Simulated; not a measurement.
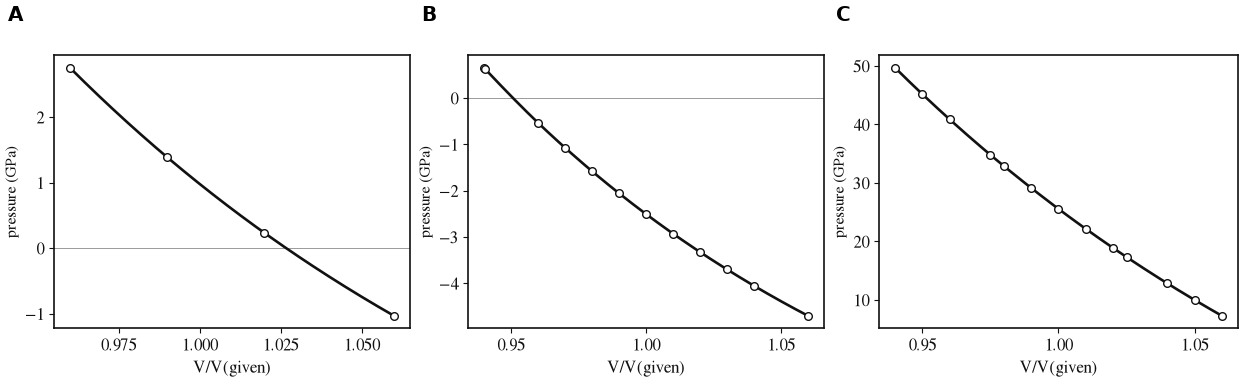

Each panel shows the pressure against V/V(given) for one of these solids: AlN, Fm-3m (No. 225), 7.7 Å³/atom; CdTe, P6_3mc (No. 186), 35.3 Å³/atom; Sb, Pm-3m (No. 221), 31.6 Å³/atom.

Computed with an electronic-structure code: periodic Kohn-Sham DFT of a crystal at fixed atoms, scaled to the stated factor times the given cell; pressure positive in compression, energy less spherical unpolarised free atoms. Level: PBE.

### Which panel belongs to which solid?

A is CdTe (pressure from −1.033 GPa to 2.754 GPa); B is Sb (pressure from −4.702 GPa to 0.655 GPa); C is AlN (pressure from 7.3 GPa to 49.7 GPa).

For AlN, limits of the calculation: the volumes run don't bracket the minimum of the energy, so any equilibrium value is extrapolated.

For CdTe, limits of the calculation: field gradient without spin-orbit coupling on heavy atoms; no spin-orbit coupling on heavy atoms; the atomic fractions, and in a volume scan the shape, are frozen while scaling, which makes layered, chain and framework solids too stiff.

For Sb, limits of the calculation: no spin-orbit coupling on heavy atoms.

Run times: 29 timed runs behind this took 0.82 to 14 s of wall time each (median 1.5 s), on one thread of Intel Xeon 6975P-C (Granite Rapids). Launch command of the longest: `dft run input.yaml --threads 1 --pin off --max-ram 4096MiB --backend cpu --events-out ev --progress --plain --runs-dir out`. The hosts were shared, so the times are rough. The program was a development build.
